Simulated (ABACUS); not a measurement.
**Electronic-structure run, with input and output: BN (part 2 of 2)**

The same run, continued: BN (R3m, 2 atoms in the cell); Kohn-Sham DFT of a periodic cell, M06-L, SG15 ONCV 1.2 PBE, no spin polarisation (ABACUS 3.10.1); cutoff 1319.75 eV, 8×8×8 k-mesh, fermi-dirac of 0.05 eV. The structure derives from a Materials Project entry.

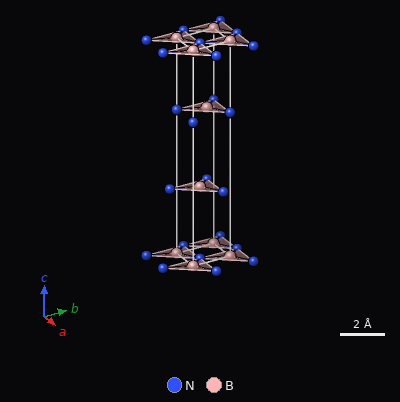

Fig. 1: The structure as given in the input (polyhedral view of the cell 3 times as large as that of the calculation, set on its symmetry axes, seen slightly off an axis; polyhedra are completed across the faces of the cell).

### Output, continued
```
----------------------------------------------------------
 E_KohnSham     -25.7346145182       -350.1373932814
 E_Harris       -25.5315087823       -347.3739979764
 E_Fermi        0.4182159108         5.6901193812
----------------------------------------------------------

 PW ALGORITHM --------------- ION=   1  ELEC=   4--------------------------------

 Density error is 0.000147721747463
                          Error Threshold = 3.55412572303e-05
----------------------------------------------------------
     Energy           Rydberg                 eV
----------------------------------------------------------
 E_KohnSham     -25.7356677101       -350.1517226926
 E_Harris       -25.7854640183       -350.8292362231
 E_Fermi        0.4299654810         5.8499804850
----------------------------------------------------------

 PW ALGORITHM --------------- ION=   1  ELEC=   5--------------------------------

 Density error is 1.79831511386e-05
                          Error Threshold = 1.84652184329e-06
----------------------------------------------------------
     Energy           Rydberg                 eV
----------------------------------------------------------
 E_KohnSham     -25.7357511037       -350.1528573203
 E_Harris       -25.7222108913       -349.9686332796
 E_Fermi        0.4256145784         5.7907834184
----------------------------------------------------------

 PW ALGORITHM --------------- ION=   1  ELEC=   6--------------------------------

 Density error is 3.79321591017e-07
                          Error Threshold = 2.24789389233e-07
----------------------------------------------------------
     Energy           Rydberg                 eV
----------------------------------------------------------
 E_KohnSham     -25.7357720667       -350.1531425359
 E_Harris       -25.7349866793       -350.1424567925
 E_Fermi        0.4263038552         5.8001615101
----------------------------------------------------------

 PW ALGORITHM --------------- ION=   1  ELEC=   7--------------------------------

 Density error is 8.83266929961e-08
                          Error Threshold = 4.74151988772e-09
----------------------------------------------------------
     Energy           Rydberg                 eV
----------------------------------------------------------
 E_KohnSham     -25.7357756020       -350.1531906372
 E_Harris       -25.7354486599       -350.1487423607
 E_Fermi        0.4260783422         5.7970932485
----------------------------------------------------------

 PW ALGORITHM --------------- ION=   1  ELEC=   8--------------------------------

 Density error is 1.00429199706e-08
                          Error Threshold = 1.10408366245e-09
----------------------------------------------------------
     Energy           Rydberg                 eV
----------------------------------------------------------
 E_KohnSham     -25.7357775255       -350.1532168076
 E_Harris       -25.7361491890       -350.1582735491
 E_Fermi        0.4262203311         5.7990251071
----------------------------------------------------------

 PW ALGORITHM --------------- ION=   1  ELEC=   9--------------------------------

 Density error is 1.73047420676e-09
                          Error Threshold = 1.25536499632e-10
----------------------------------------------------------
     Energy           Rydberg                 eV
----------------------------------------------------------
 E_KohnSham     -25.7357783532       -350.1532280686
 E_KS(sigma->0) -25.7357783532       -350.1532280686
 E_Harris       -25.7359255101       -350.1552302410
 E_band         -1.8178427616        -24.7330196264
 E_one_elec     -8.8384029240        -120.2526409858
 E_Hartree      8.5117271512         115.8079890774
 E_xc           -7.3883377009        -100.5234914809
 E_Ewald        -18.0207648795       -245.1850846792
 E_entropy(-TS) -0.0000000000        -0.0000000000
 E_descf        0.0000000000         0.0000000000
 E_exx          0.0000000000         0.0000000000
 E_Fermi        0.4262136594         5.7989343332
----------------------------------------------------------

 charge density convergence is achieved
 final etot is -350.15322807 eV
 EFERMI = 5.7989343332 eV
The vacuum level is 4.0506948688 eV

 STATE ENERGY(eV) AND OCCUPATIONS    NSPIN == 1
 1/65 kpoint (Cartesian) = 0.0000 0.0000 0.0000 (497 pws)
       1       -14.4393     0.00390625
       2    -0.00578426     0.00390625
       3        3.13659     0.00390625
       4        3.13659     0.00390625
       5        9.39222    2.40343e-34
       6        16.8487        0.00000
       7        16.8487        0.00000
       8        18.4235        0.00000
       9        19.8881        0.00000
      10        31.8020        0.00000
      11        32.8641        0.00000
      12        34.5314        0.00000
      13        34.5314        0.00000
      14        36.7550        0.00000

 2/65 kpoint (Cartesian) = 0.049955 0.028842 0.012353 (504 pws)
       1       -14.1268      0.0234375
       2       0.339458      0.0234375
       3        1.85916      0.0234375
       4        2.56962      0.0234375
       5        10.0202    5.06338e-39
       6        16.7669        0.00000
       7        17.3200        0.00000
       8        18.2017        0.00000
       9        20.8196        0.00000
      10        29.4708        0.00000
      11        31.6953        0.00000
      12        32.4874        0.00000
      13        34.5551        0.00000
      14        38.5072        0.00000

 3/65 kpoint (Cartesian) = 0.099910 0.057683 0.024706 (504 pws)
       1       -13.2398      0.0234375
       2      -0.853874      0.0234375
       3        1.34381      0.0234375
       4        1.44882      0.0234375
       5        11.5242    4.37221e-52
       6        14.7296    6.29485e-80
       7        16.6255        0.00000
       8        21.5481        0.00000
       9        22.5494        0.00000
      10        25.8981        0.00000
      11        29.0256        0.00000
      12        31.7821        0.00000
      13        35.4843        0.00000
      14        37.6712        0.00000

 4/65 kpoint (Cartesian) = 0.14987 0.086525 0.037060 (508 pws)
       1       -12.0184      0.0234375
       2       -3.50628      0.0234375
       3       0.545634      0.0234375
       4        2.76299      0.0234375
       5        11.4576    1.65822e-51
       6        13.9892    1.69855e-73
       7        16.7104        0.00000
       8        21.4970        0.00000
       9        25.4946        0.00000
      10        25.5420        0.00000
      11        27.3998        0.00000
      12        29.5803        0.00000
      13        35.3665        0.00000
      14        37.3455        0.00000

 5/65 kpoint (Cartesian) = 0.19982 0.11537 0.049413 (502 pws)
       1       -11.2959      0.0117188
       2       -4.75071      0.0117188
       3       0.214473      0.0117188
       4        3.64804      0.0117188
       5        10.1149    3.81024e-40
       6        14.9451    4.22784e-82
       7        17.5610        0.00000
       8        19.5545        0.00000
       9        25.3604        0.00000
      10        26.8469        0.00000
      11        27.6174        0.00000
      12        29.7221        0.00000
      13        34.5855        0.00000
      14        37.1895        0.00000

 6/65 kpoint (Cartesian) = 0.0000 0.057683 0.024706 (504 pws)
       1       -14.1155      0.0234375
       2       0.215682      0.0234375
       3        1.87491      0.0234375
       4        2.55832      0.0234375
       5        10.2416    6.04293e-41
       6        16.6933        0.00000
       7        17.3629        0.00000
       8        18.1963        0.00000
       9        20.8289        0.00000
      10        29.1486        0.00000
      11        32.4141        0.00000
      12        32.7136        0.00000
      13        34.3548        0.00000
      14        38.7024        0.00000

[... levels at 59 further k points ...]

------------------------------------------------------------------------------------------
 TOTAL-FORCE (eV/Angstrom)
------------------------------------------------------------------------------------------
                        N1         0.0000000000         0.0000000000        -0.0189931353
                        B1         0.0000000000         0.0000000000         0.0189931353
------------------------------------------------------------------------------------------

----------------------------------------------------------------
 TOTAL-STRESS (KBAR)
----------------------------------------------------------------
       -10.6213268398         0.0000000000         0.0000000000
        -0.0000000000       -10.6213268404        -0.0000000000
        -0.0000000000         0.0000000000       -21.7343197125
----------------------------------------------------------------
 TOTAL-PRESSURE: -14.325658 KBAR

 --------------------------------------------
 !FINAL_ETOT_IS -350.1532280686036529 eV
 --------------------------------------------
```

### Standard output
```
ABACUS v3.10.1

               Atomic-orbital Based Ab-initio Computation at UStc

 dft_functional readin is: MGGA_X_M06_L+MGGA_C_M06_L
 dft_functional in pseudopot file is: PBE
 Please make sure this is what you need
 dft_functional readin is: MGGA_X_M06_L+MGGA_C_M06_L
 dft_functional in pseudopot file is: PBE
 Please make sure this is what you need
 UNIFORM GRID DIM        : 45 * 45 * 45
 UNIFORM GRID DIM(BIG)   : 45 * 45 * 45
func,idMGGA_X_M06_L 203
func,idMGGA_C_M06_L 233
 ---------------------------------------------------------
 Self-consistent calculations for electrons
 ---------------------------------------------------------
 SPIN    KPOINTS         PROCESSORS  THREADS
 1       65              4           4
 ---------------------------------------------------------
 Use plane wave basis
 ---------------------------------------------------------
 ELEMENT NATOM       XC
 N       1
 B       1
 ---------------------------------------------------------
 Initial plane wave basis and FFT box
 ---------------------------------------------------------
 -------------------------------------------
 SELF-CONSISTENT :
 -------------------------------------------
 START CHARGE      : atomic
 ITER       ETOT/eV          EDIFF/eV         DRHO         DKIN
 DA1     -3.49431451e+02   0.00000000e+00   2.8643e-01   2.4387e-01
 DA2     -3.50054034e+02  -6.22582976e-01   3.1542e-02   1.4110e-01
 DA3     -3.50137393e+02  -8.33594782e-02   2.8433e-03   1.5886e-02
 DA4     -3.50151723e+02  -1.43294112e-02   1.4772e-04   7.5930e-03
 DA5     -3.50152857e+02  -1.13462774e-03   1.7983e-05   2.2550e-03
 DA6     -3.50153143e+02  -2.85215583e-04   3.7932e-07   6.1490e-04
 DA7     -3.50153191e+02  -4.81012315e-05   8.8327e-08   2.5481e-04
 DA8     -3.50153217e+02  -2.61704357e-05   1.0043e-08   9.7467e-05
 DA9     -3.50153228e+02  -1.12610039e-05   1.7305e-09   9.0834e-05
----------------------------------------------------------------
 TOTAL-STRESS (KBAR)
----------------------------------------------------------------
       -10.6213268398         0.0000000000         0.0000000000
        -0.0000000000       -10.6213268404        -0.0000000000
        -0.0000000000         0.0000000000       -21.7343197125
----------------------------------------------------------------
 TOTAL-PRESSURE: -14.325658 KBAR
```

The run was set up as follows.

### The input
```
INPUT_PARAMETERS
suffix              BN
calculation         scf
basis_type          pw
pseudo_dir          ./
symmetry            1
dft_functional      MGGA_X_M06_L+MGGA_C_M06_L
ecutwfc             97
pseudo_rcut         10
nspin               1
nbands              14
ks_solver           dav
smearing_method     fd
smearing_sigma      0.00367493
scf_thr             1e-08
scf_nmax            100
mixing_type         broyden
mixing_beta         0.7
cal_force           1
cal_stress          1
mixing_tau          1
out_chg             1
out_pot             2
out_elf             1
```

### File STRU
```
ATOMIC_SPECIES
N 14.0070 N_ONCV_PBE-1.2.upf
B 10.8100 B_ONCV_PBE-1.2.upf

LATTICE_CONSTANT
1.8897261246

LATTICE_VECTORS
1.2511217832 0.7223354983 3.3729344033
-1.2511217832 0.7223354983 3.3729344033
0.0000000000 -1.4446709966 3.3729344033

ATOMIC_POSITIONS
Direct

N
0.0
1
0.6672382000 0.6672382000 0.6672382000 1 1 1

B
0.0
1
0.0003288000 0.0003288000 0.0003288000 1 1 1
```

### File KPT
```
K_POINTS
0
Gamma
8 8 8 0 0 0
```

Command:
```bash
OMP_NUM_THREADS=1 mpirun -np 4 abacus > log
```

### Summary

| quantity | value |
| --- | --- |
| outcome | converged |
| space group (tolerance 0.01 Å) | R3m (160) |
| electrons treated | 8 |
| free energy | −350.1532 eV |
| Fermi energy of the self-consistent step | 5.799 eV |
| gap on the k-point mesh | 4.70 eV |
| pressure | −1.43 GPa |
| largest force (length of the vector) | 0.019 eV/Å |
| hardware | 4 threads of Intel Xeon @ 2.90GHz (Ice Lake), 16 GiB of memory available, shared host |
